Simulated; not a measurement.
System: Ti$_{3}$Sn.

Input file:

```
crystal:
  lattice:
    - [4.1007472883, 0.0, 0.0]
    - [0.0, 4.1007472883, 0.0]
    - [0.0, 0.0, 4.1007472883]
  atoms:
    - { symbol: Sn, position: [0.0, 0.0, 0.0] }
    - { symbol: Ti, position: [0.0, 0.5, 0.5] }
    - { symbol: Ti, position: [0.5, 0.0, 0.5] }
    - { symbol: Ti, position: [0.5, 0.5, 0.0] }
hamiltonian:
  xc: r2scan
  pseudopotentials: { kind: paw }
kpoints:
  mp_grid: { grid: [7, 7, 7] }
scf:
  occupations: { method: fermi_dirac, width: 0.05 }
output:
  forces: true
  stress: true
  eigenvalues: true
  write_density: true
  write_potential: true
  elf: true
  volumetric_format: npy
```

Launched as:

```sh
dft run input.yaml --threads 2 --pin off --max-ram 5632MiB --backend cpu --events-out ev --progress --plain --runs-dir out
```

Below, planes, directions and counts refer to the conventional cell (a = 4.10 Å, b = 4.10 Å, c = 4.10 Å, α = 90.00°, β = 90.00°, γ = 90.00°).

Space group Pm-3m; a cell that goes back to a database of computed crystals (as listed there, or changed since), not necessarily the ambient phase; computed pressure about 5 GPa in this cell.

All numbers below come from Kohn-Sham DFT of a periodic cell, r2SCAN, built-in PAW.

What can the converged valence pseudo-density and electron localisation function tell about the bonding?

Ti–Sn (2.90 Å): ρ at the midpoint is about 0.24 e/Å³, with its minimum of 0.21 e/Å³ about 1.3 Å from Ti; the ELF is about 0.40 at the midpoint.

Does the calculation give a band gap?

It is metallic or semimetallic at this level of theory: no gap opens.

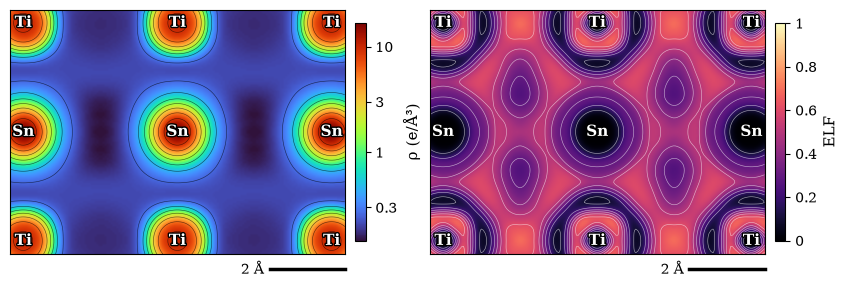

Computed valence pseudo-density and electron localisation function on the (101) plane of the conventional cell, in this order. 

In a PAW calculation such maps are meaningful between the atoms, not at the nuclei.

The r2SCAN single point behind this (4 atoms in its input) needed 3.5 s on 2 threads of AMD EPYC 7R43 (Zen 3), with a peak memory of 0.55 GiB. The host was shared, so the time is rough. The program was a development build.
